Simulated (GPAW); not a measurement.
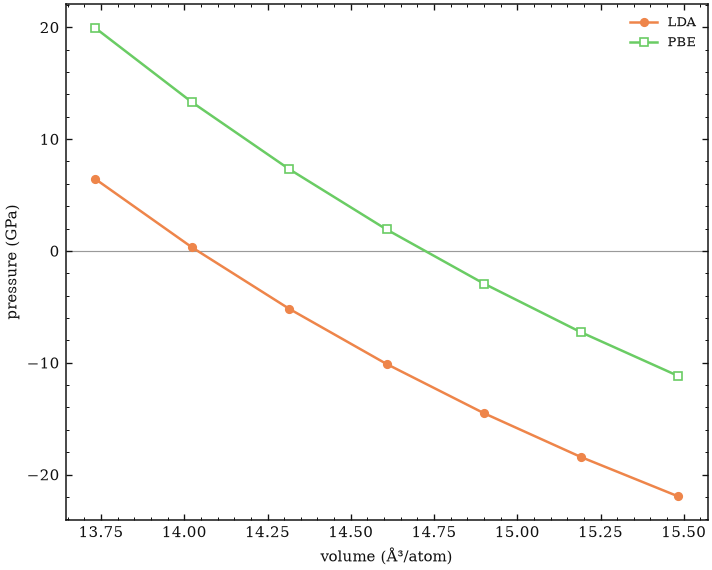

The picture above shows the pressure against volume, with one curve for each functional, for SiMo₃ (space group Pm-3n).

Method: PAW DFT in plane waves, on a grid or in atomic orbitals, no spin polarisation; energies at scaled volumes of the given cell, shape and fractions fixed, counted from the fit's minimum, third-order Birch-Murnaghan fit (GPAW 26.7.0). All runs: no spin polarisation.

k mesh 5×5×5; occupations Fermi–Dirac; smearing width 0.05 eV; potentials GPAW PAW data sets (gpaw data 1.2.1); wave cutoff 600 eV.

Order the curves by fitted equilibrium volume, smallest first.

LDA 14.044, PBE 14.723 Å³/atom.

Order the curves by fitted bulk modulus, smallest first.

PBE 246.5, LDA 277.5 GPa.

The computed values:

LDA:
```json
{"volume (Å³/atom)": "13.73", "pressure (GPa)": "6.47"}
{"volume (Å³/atom)": "14.02", "pressure (GPa)": "0.32"}
{"volume (Å³/atom)": "14.32", "pressure (GPa)": "-5.18"}
{"volume (Å³/atom)": "14.61", "pressure (GPa)": "-10.11"}
{"volume (Å³/atom)": "14.90", "pressure (GPa)": "-14.51"}
{"volume (Å³/atom)": "15.19", "pressure (GPa)": "-18.44"}
{"volume (Å³/atom)": "15.48", "pressure (GPa)": "-21.96"}
```

PBE:
```json
{"volume (Å³/atom)": "13.73", "pressure (GPa)": "19.98"}
{"volume (Å³/atom)": "14.02", "pressure (GPa)": "13.30"}
{"volume (Å³/atom)": "14.32", "pressure (GPa)": "7.31"}
{"volume (Å³/atom)": "14.61", "pressure (GPa)": "1.92"}
{"volume (Å³/atom)": "14.90", "pressure (GPa)": "-2.92"}
{"volume (Å³/atom)": "15.19", "pressure (GPa)": "-7.28"}
{"volume (Å³/atom)": "15.48", "pressure (GPa)": "-11.19"}
```

Wall time of the runs with 8 atoms in the input: LDA equation of state, 8 min; PBE equation of state, 8 min. They ran on one thread of Arm Neoverse V2. This isn't a like-for-like benchmark. The hosts were shared with other jobs, which can slow a run.
